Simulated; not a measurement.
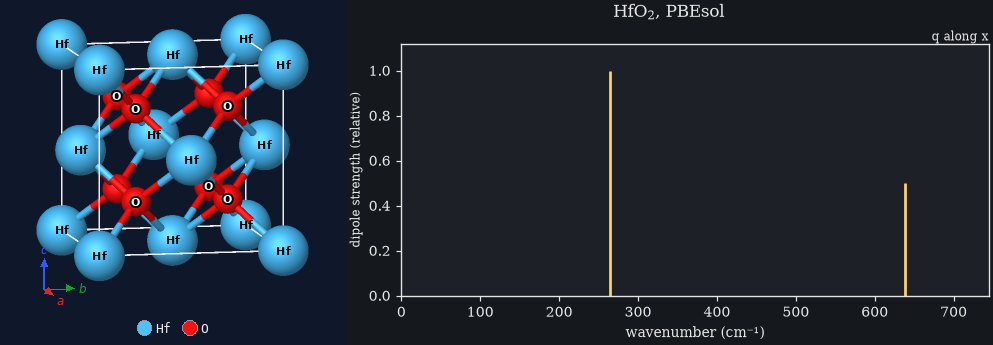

The plot gives the computed polar optical modes, transverse and longitudinal, approaching the zone centre along x for HfO₂, space group Fm-3m (No. 225). The spectrum is scaled to its strongest line. The conventional cell is drawn beside the plot.

Starting cell:
```
Hf O
1.0
     0.00000    2.49809    2.49809
     2.49809    0.00000    2.49809
     2.49809    2.49809    0.00000
Hf O
1 2
Direct
  0.00000 0.00000 0.00000
  0.25000 0.25000 0.25000
  0.75000 0.75000 0.75000
```

Method: optical phonons of an insulator on the approach to the zone centre along x, y and z with the field of polar modes, imaginary frequencies are negative; plane waves with PAW datasets. Level: PBEsol, no spin polarisation.

wave cutoff 420 eV; k mesh 8×8×8; occupations fixed; pressure 8 GPa.

### Which of the stronger lines are transverse and which longitudinal?

The transverse (TO, twofold) lines lie at 264.8 and the longitudinal (LO) ones at 637.8 cm⁻¹, the same along x, y and z by the cubic symmetry.

Run time: a run of the PBEsol phonon calculation behind this took 41 s (wall time) on one thread of Arm Neoverse V1, with a peak memory of 0.56 GiB. Command: `dft run input.yaml --threads 1 --pin off --max-ram 3072MiB --backend cpu --events-out ev --progress --plain --runs-dir out`. The host was shared, so the time is rough. The program was a development build.
